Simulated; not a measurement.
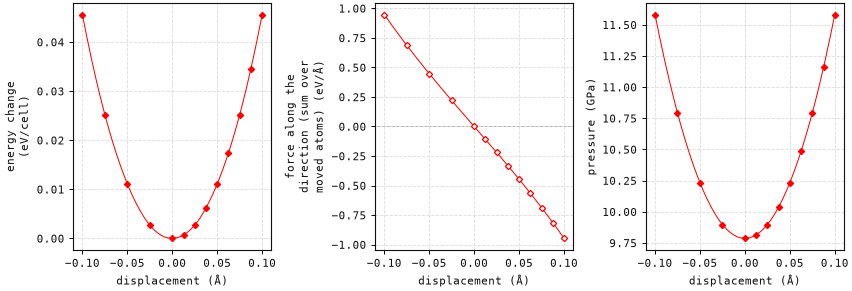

The plot gives the computed energy change, force along the direction (sum over moved atoms) and pressure against displacement for TaN, space group Fm-3m (No. 225).

Structure:
```yaml
crystal:
  lattice:
    - [0.00000, 2.17900, 2.17900]
    - [2.17900, 0.00000, 2.17900]
    - [2.17900, 2.17900, 0.00000]
  atoms:
    - { symbol: Ta, position: [0.50000, 0.50000, 0.50000] }
    - { symbol: N, position: [0.00000, 0.00000, 0.00000] }
```

Calculation: all atoms of one element of a crystal moved along a line, all else fixed, by plane-wave density functional theory with PAW datasets, free energies less that of the undisturbed cell, pressure positive in compression; scalar-relativistic. Level: r2SCAN, no spin polarisation.

| setting | value |
| --- | --- |
| wave cutoff | 500 eV |
| k mesh | 18×18×18 |
| occupations | Gaussian |
| smearing width | 0.15 eV |
| k shift | (0, 0, 0) (mesh steps) |
| start | as given |
| moved element | N |
| direction | (0, 0, −1) (Cartesian unit vector) |

The points at displacement −0.075, −0.025, 0.05 and 0.1 follow from computed ones by symmetry.

Is the starting structure at a minimum along this coordinate?

Answer. Yes: the energy rises on both sides of the starting structure, which is therefore a minimum along this path.

How does the force along the direction (sum over moved atoms) vary with displacement?

Answer. It falls from 0.95 eV/Å at displacement −0.1000 Å to −0.95 eV/Å at 0.1000 Å, and changes sign near 0.000 Å.

What does the pressure do across the range?

Answer. It goes from 11.582 GPa at displacement −0.1000 Å to 11.582 GPa at 0.1000 Å, not monotonically, with a low of 9.786 GPa at 0.0000 Å.

What does the calculation give for the harmonic force constant k (E = k x²/2 near the start)?

Answer. 8.75 eV/Å².

Caveats: reference crystal is not relaxed.

Run times: 9 of the runs behind this (r2SCAN single point; inputs of 2 atoms) took 13 to 66 s of wall time each (median 40 s), on one thread of Intel Xeon Platinum 8259CL (Skylake/Cascade Lake) or Intel Xeon at 2.7 GHz. Launch command: `dft run input.yaml --threads 1 --pin off --max-ram 2560MiB --backend cpu --events-out ev --progress --plain --runs-dir out`. The hosts were shared with other jobs. The program was a development build.
